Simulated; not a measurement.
Read the following structure.

```
Si
1.0
     3.86771    0.00000    0.00000
     0.00000    3.86771    0.00000
     0.00000    0.00000   28.67441
Si
11
Cartesian
  0.0000 0.0000 7.5000
  1.9339 3.8677 8.8674
  1.9339 1.9339 10.2349
  0.0000 1.9339 11.6023
  0.0000 0.0000 12.9698
  1.9339 3.8677 14.3372
  1.9339 1.9339 15.7046
  3.8677 1.9339 17.0721
  0.0000 0.0000 18.4395
  1.9339 3.8677 19.8070
  1.9339 1.9339 21.1744
```

### Describe what this structure looks like.

The element is silicon. The cell holds eleven atoms. Within bonding distance, the neighbour counts come to Si 2 to 4 (mean 3.6). The contacts within bonding distance build Si layers parallel to (001).

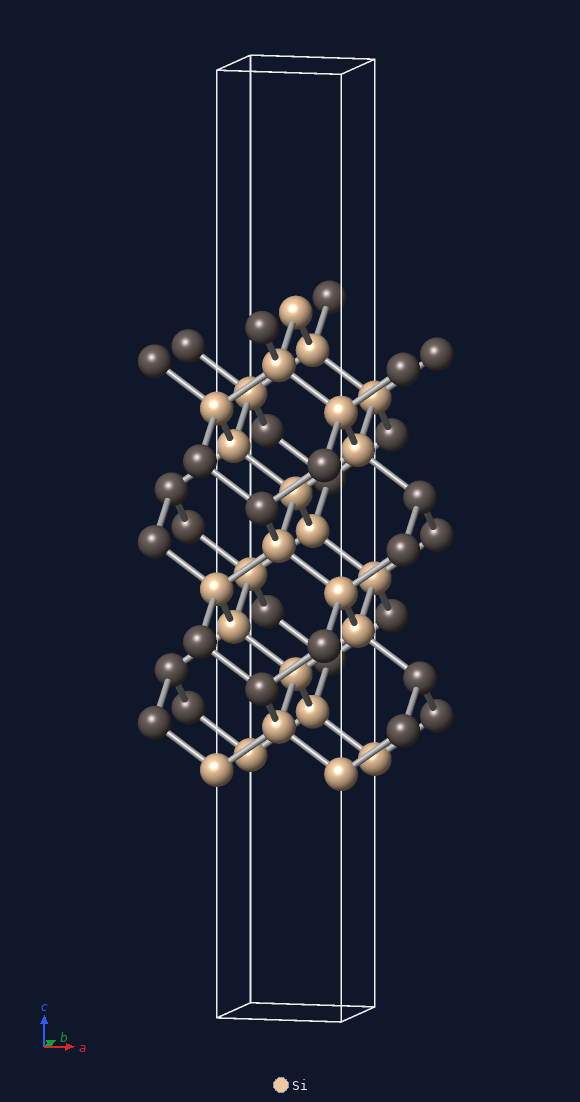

An orthographic ball-and-stick view of the structure, slightly off an axis. The lines enclose the simulation cell; boundary atoms appear with their images. Atoms of adjacent cells appear where they bond to atoms in the box, in fainter colours.

The cell started as a structure based on an entry of the Crystallography Open Database, from which, or from its relaxed cell, a slab was cut. Earlier steps of the study may have refined or changed the cell and positions. The program was used for an electronic-structure calculation on it.

The PBE single point behind this (11 atoms in its input) needed 63 s of wall time on one thread of Intel Xeon at 2.5 GHz (Skylake/Cascade Lake), with a peak memory of 0.56 GiB. Launch command: `dft run input.yaml --threads 1 --pin off --max-ram 2560MiB --backend cpu --events-out ev --progress --plain --runs-dir out`. The host was shared, so the time is rough. The program was a development build.
